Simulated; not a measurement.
# What a change does: single-point calculation on CdTe

System: CdTe (P1, 8 atoms in the cell).
Method of run 1: DFT LDA, scalar-relativistic, plane waves, PAW, no spin polarisation.

The structure derives from an entry of the Crystallography Open Database. Text and figures count atoms from 1; the logs count them from 0 in places.

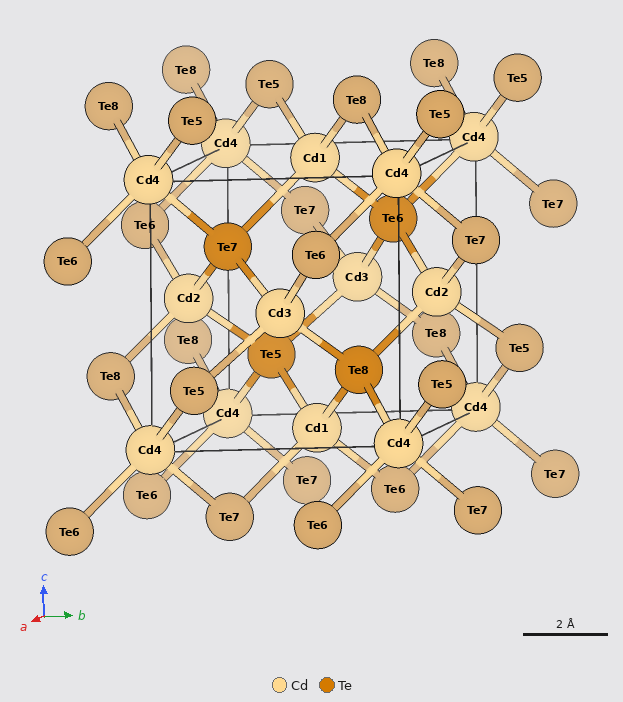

Fig. 1: The structure (ball-and-stick view of the cell of the calculation, set on other vectors, seen slightly off an axis; neighbours outside the cell are drawn fainter; atoms are numbered from 1 in the order of the input). An atom can appear more than once, as a periodic image. Near neighbours in the periodic cell (some may lie outside the picture): Cd has 4 Te at 2.63 to 3.04 Å; Te has 4 Cd at 2.63 to 3.04 Å.

**Input, run 1**
```yaml
crystal:
  lattice:
    - [6.5566935259, -0.2661034715, -0.0730280425]
    - [0.2661034715, -6.4465842306, -0.3255213731]
    - [0.0730280425, -0.3255213731, -6.395871734]
  atoms:
    - { symbol: Cd, position: [-0.0104461273, 0.492568841, 0.5039406713] }
    - { symbol: Cd, position: [0.4986591053, 0.0064409307, 0.5051783742] }
    - { symbol: Cd, position: [0.4982123852, 0.4802116124, 0.0004705124] }
    - { symbol: Cd, position: [-0.0108590708, 0.0016449693, -0.0168019895] }
    - { symbol: Te, position: [0.7458046188, 0.7529701689, 0.7566995979] }
    - { symbol: Te, position: [0.2529122127, 0.2544807473, 0.7444885802] }
    - { symbol: Te, position: [0.2777654127, 0.7661810139, 0.2467544275] }
    - { symbol: Te, position: [0.7479514635, 0.2455017165, 0.2592698258] }
basis:
  ecutwfc: 420
kpoints:
  mp_grid: { grid: [4, 4, 4] }
hamiltonian:
  xc: lda
scf:
  occupations: { method: gaussian, width: 0.05 }
output:
  forces: true
  stress: true
  eigenvalues: true
```

Command:
```bash
dft run input.yaml --threads 2 --pin off --max-ram 5120MiB --backend cpu --events-out ev --progress --plain --runs-dir out
```

Hardware: 2 threads of Arm Neoverse V1, 24 GiB of memory available, shared host.

**Output, shortened to warnings, some set-up lines, iterations and results (run 1)**
```
Basis set: ecut = 420 eV, 5239 PW (Γ)
Symmetry: 1 space group operations
k-points: 36 of 64 (time reversal used)
Initial density: superposition of atomic densities (neutral atoms: chi_scale 0, normalization atom), corrected by the library's trained network
[...]
SCF iter   1: F=—  HF=-59782.619754 eV  |F-HF|=—  |Δ(HF+E_count)|=         —  Δρ=6.40e-3  dr2=8.03e-2  ethr=1.77e-3  ⟨swp⟩=6.3  Hψ=11688  notcnv=0  defer=81
SCF iter   2: F=—  HF=-59782.595307 eV  |F-HF|=—  |Δ(HF+E_count)|=   2.44e-2  Δρ=2.56e-3  dr2=1.45e-2  ethr=5.58e-5  ⟨swp⟩=2.0  Hψ=5150  notcnv=0  defer=316
SCF iter   3: F=—  HF=-59782.592551 eV  |F-HF|=—  |Δ(HF+E_count)|=   2.76e-3  Δρ=7.99e-4  dr2=1.50e-3  ethr=1.01e-5  ⟨swp⟩=2.0  Hψ=3908  notcnv=0  defer=172
SCF iter   4: F=—  HF=-59782.592527 eV  |F-HF|=—  |Δ(HF+E_count)|=   2.35e-5  Δρ=1.90e-4  dr2=1.34e-4  ethr=1.04e-6  ⟨swp⟩=2.2  Hψ=4069  notcnv=0  defer=172
SCF iter   5: F=—  HF=-59782.592551 eV  |F-HF|=—  |Δ(HF+E_count)|=   2.30e-5  Δρ=6.09e-5  dr2=1.57e-5  ethr=9.31e-8  ⟨swp⟩=2.8  Hψ=4821  notcnv=0  defer=172
SCF iter   6: F=—  HF=-59782.592509 eV  |F-HF|=—  |Δ(HF+E_count)|=   4.11e-5  Δρ=1.49e-5  dr2=8.12e-7  ethr=1.09e-8  ⟨swp⟩=2.0  Hψ=3313  notcnv=0  defer=172
SCF iter   7: F=-59782.592510 eV  HF=-59782.592510 eV  |F-HF|=2.97e-8  |Δ(HF+E_count)|=   4.42e-7  Δρ=5.71e-6  dr2=7.73e-8  ethr=6.94e-11  ⟨swp⟩=10.7  Hψ=13095  notcnv=0
SCF 1 converged in 7 iterations: F = -59782.592510 eV  dr2 = 7.73e-8
SCF converged after 7 iterations
Free energy (F): -59782.592510 eV
Harris-Foulkes:  -59782.592510 eV  (|F-HF|=2.97e-8)
Internal energy: -59782.592508 eV  (E = F + TS)
E sigma→0 (E₀):  -59782.592509 eV
Entropy (-TS):   -0.000002 eV (-0.000 meV/atom)
Fermi energy:    7.670458 eV
--- Per-component energies (eV) ---
  E_band       = -3182.176105
  E_kinetic    = 2749.073426
  E_local      = -21675.495998  (includes V_loc(G=0)·N_el)
  E_nonlocal   = -1055.563472
  E_hartree    = 10901.155525
  E_xc         = -1197.057464
  E_vxc        = -1304.601571  (∫ρ·V_xc dr)
  E_paw        = -33830.901962  (= ΣΔE_a)
  E_vpaw       = -3697.901015  (= ΣTr[D̂ρ^β])
  E_aug_tail   = -0.000757  (compensation charges beyond the density's cutoff)
  E_ewald      = -15679.582725
  E_core_change = 5.780920  (= ΣΔE_core)
  E_smearing   = -0.000002  (= −TS)
  E_closure    = -0.000000  (closes the sum)
  Σ components = -59782.592510   (vs F -59782.592510, Δ=0.00e0)
--- Forces (eV/Å), atoms counted from 1 ---
  atom   1  Cd    -0.24370765    -0.75817548     0.74005285
  atom   2  Cd    -0.51403481     0.17900009     0.42729963
  atom   3  Cd    -0.55889840    -0.54646697     0.37734933
  atom   4  Cd     0.04405292     0.16147230    -0.23668521
  atom   5  Te     0.57790439     0.41648754    -0.30874927
  atom   6  Te     0.32136565     0.12260302    -0.69824398
  atom   7  Te    -0.60878285     0.36794932    -0.18309826
  atom   8  Te     0.98211924     0.05714138    -0.11795642
  max |Σ_I F_I| component: 3.13e-5 eV/Å
--- Stress (GPa, compression-positive) ---
       -0.649423       2.769734      -0.165014
        2.769734      -0.379453      -3.167613
       -0.165014      -3.167613      -0.243289
  P = ⅓ Tr σ = -0.4241 GPa (-4.241 kbar)
```

The input of run 2 differs as follows (lines with − go, lines with + come):
```diff
+  symmetry: { detect: false }
+  dispersion: d3bj
+  n_extra_bands: 16
```

What does this change do to the results?

The total energies belong to different models, so their difference says nothing on which is more stable or more accurate. The pressure goes from −0.42 to −2.33 GPa. The dispersion correction adds attraction between all atoms, which pulls the cell inwards and lowers the pressure. The number of SCF iterations is the same.

**Output, shortened to warnings, some set-up lines, iterations and results (run 2)**
```
Warning: the engine holds no damping parameters fitted to this dispersion correction and functional, so the run takes those fitted to pbe (hamiltonian.dispersion, under Limitations)
Basis set: ecut = 420 eV, 5239 PW (Γ)
Symmetry: 1 space group operations
k-points: 36 of 64 (time reversal used)
Initial density: superposition of atomic densities (neutral atoms: chi_scale 0, normalization atom), corrected by the library's trained network
[...]
SCF iter   1: F=—  HF=-59785.392469 eV  |F-HF|=—  |Δ(HF+E_count)|=         —  Δρ=6.41e-3  dr2=8.03e-2  ethr=1.77e-3  ⟨swp⟩=6.3  Hψ=11890  notcnv=0  defer=97
SCF iter   2: F=—  HF=-59785.367860 eV  |F-HF|=—  |Δ(HF+E_count)|=   2.46e-2  Δρ=2.56e-3  dr2=1.44e-2  ethr=5.58e-5  ⟨swp⟩=2.0  Hψ=5115  notcnv=0  defer=346
SCF iter   3: F=—  HF=-59785.365134 eV  |F-HF|=—  |Δ(HF+E_count)|=   2.73e-3  Δρ=8.01e-4  dr2=1.48e-3  ethr=1.00e-5  ⟨swp⟩=2.0  Hψ=3934  notcnv=0  defer=346
SCF iter   4: F=—  HF=-59785.365110 eV  |F-HF|=—  |Δ(HF+E_count)|=   2.42e-5  Δρ=1.90e-4  dr2=1.33e-4  ethr=1.03e-6  ⟨swp⟩=2.1  Hψ=4041  notcnv=0  defer=346
SCF iter   5: F=—  HF=-59785.365136 eV  |F-HF|=—  |Δ(HF+E_count)|=   2.56e-5  Δρ=6.01e-5  dr2=1.52e-5  ethr=9.24e-8  ⟨swp⟩=2.8  Hψ=4815  notcnv=0  defer=346
SCF iter   6: F=—  HF=-59785.365128 eV  |F-HF|=—  |Δ(HF+E_count)|=   7.59e-6  Δρ=1.45e-5  dr2=7.76e-7  ethr=1.05e-8  ⟨swp⟩=2.0  Hψ=3339  notcnv=0  defer=346
SCF iter   7: F=-59785.365129 eV  HF=-59785.365129 eV  |F-HF|=3.03e-8  |Δ(HF+E_count)|=   4.22e-7  Δρ=5.61e-6  dr2=7.55e-8  ethr=6.94e-11  ⟨swp⟩=12.3  Hψ=16401  notcnv=0
SCF 1 converged in 7 iterations: F = -59785.365129 eV  dr2 = 7.55e-8
SCF converged after 7 iterations
Free energy (F): -59785.365129 eV
Harris-Foulkes:  -59785.365129 eV  (|F-HF|=3.03e-8)
Internal energy: -59785.365126 eV  (E = F + TS)
E sigma→0 (E₀):  -59785.365128 eV
Entropy (-TS):   -0.000002 eV (-0.000 meV/atom)
Fermi energy:    7.670458 eV
--- Per-component energies (eV) ---
  E_band       = -3182.175907
  E_kinetic    = 2749.073430
  E_local      = -21675.495573  (includes V_loc(G=0)·N_el)
  E_nonlocal   = -1055.563578
  E_hartree    = 10901.155144
  E_xc         = -1197.057480
  E_vxc        = -1304.601592  (∫ρ·V_xc dr)
  E_paw        = -33830.901888  (= ΣΔE_a)
  E_vpaw       = -3697.901005  (= ΣTr[D̂ρ^β])
  E_aug_tail   = -0.000757  (compensation charges beyond the density's cutoff)
  E_ewald      = -15679.582725
  E_disp       = -2.772619  (pairwise vdW)
  E_core_change = 5.780920  (= ΣΔE_core)
  E_smearing   = -0.000002  (= −TS)
  E_closure    = -0.000000  (closes the sum)
  Σ components = -59785.365129   (vs F -59785.365129, Δ=0.00e0)
--- Forces (eV/Å), atoms counted from 1 ---
  atom   1  Cd    -0.25086637    -0.75717861     0.74596782
  atom   2  Cd    -0.51856655     0.17961819     0.42793487
  atom   3  Cd    -0.56514491    -0.54104611     0.38343058
  atom   4  Cd     0.03696784     0.16392007    -0.23179249
  atom   5  Te     0.58235898     0.41453913    -0.31286874
  atom   6  Te     0.32900564     0.11987087    -0.70191483
  atom   7  Te    -0.60184462     0.36376193    -0.18904658
  atom   8  Te     0.98810353     0.05652465    -0.12173952
  max |Σ_I F_I| component: 2.89e-5 eV/Å
--- Stress (GPa, compression-positive) ---
       -2.559245       2.778247      -0.168927
        2.778247      -2.286418      -3.179472
       -0.168928      -3.179471      -2.158707
  P = ⅓ Tr σ = -2.3348 GPa (-23.348 kbar)
```

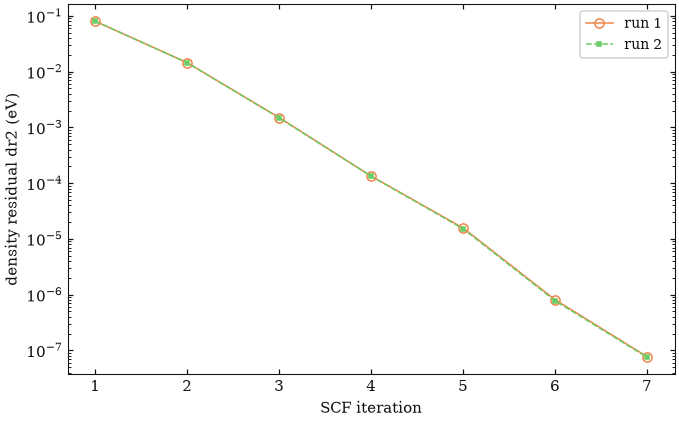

Fig. 2: Convergence of the two runs: density residual dr2 against the SCF iteration. Run 1 takes 7 iterations in all, and run 2 takes 7.

**The two runs side by side**

| quantity | run 1 | run 2 |
| --- | --- | --- |
| outcome | converged | converged |
| free energy per atom (eV) | −7472.8241 | −7473.1706 |
| gap on the mesh (eV) | 0.25 | 0.25 |
| pressure (GPa) | −0.42 | −2.33 |
| largest force (eV/Å) | 1.087 | 1.092 |
| SCF iterations | 7 | 7 |
| irreducible k-points | 36 | 36 |
| plane waves at Γ | 5239 | 5239 |
| wall time (shared host) | 34 s | 35 s |

For run 2: Warnings: the dispersion correction has no parameters fitted for this combination and takes those fitted for PBE.
